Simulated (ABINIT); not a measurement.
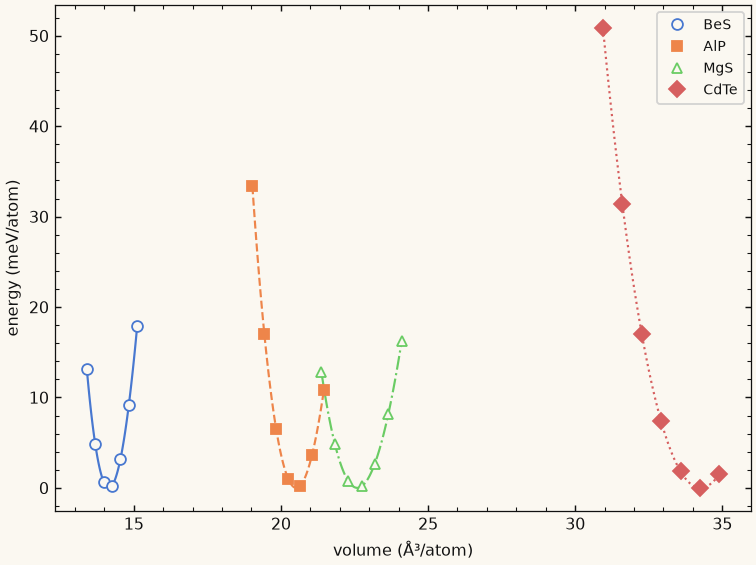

The picture above shows the energy against volume, with one curve for each compound, for AlP, BeS, CdTe and MgS (all in space group F-43m (No. 216)).

Method: plane-wave DFT, no spin polarisation; energies at scaled volumes of the given cell, shape and fractions fixed, counted from the fit's minimum, third-order Birch-Murnaghan fit (ABINIT 10.8.3). Level: PBEsol.

```json
{"setting": "occupations", "value": "Fermi–Dirac"}
{"setting": "smearing width", "value": "0.05 eV"}
{"setting": "potentials", "value": "JTH PAW PBE v2.0"}
```

Settings that differ: BeS: wave cutoff 544 eV, k mesh 9×9×9; AlP: wave cutoff 544 eV, k mesh 8×8×8; MgS: wave cutoff 544 eV, k mesh 8×8×8; CdTe: wave cutoff 599 eV, k mesh 7×7×7.

### Order the curves by fitted equilibrium volume, smallest first.

BeS 14.153, AlP 20.521, MgS 22.597, CdTe 34.260 Å³/atom.

### Order the curves by fitted bulk modulus, smallest first.

CdTe 41.8, MgS 57.2, AlP 87.0, BeS 97.4 GPa.

Caveats: pressures at fixed basis lie under the slope of the energies.

Cost: 4 timed runs behind this (PBEsol equation of state; inputs of 2 atoms) needed 56 s to 4.5 min of wall time each, on one thread of Arm Neoverse V1 or Arm Neoverse V2. Launch command: `abinit run.abi > log 2>&1`. The hosts were shared, so the times are rough.
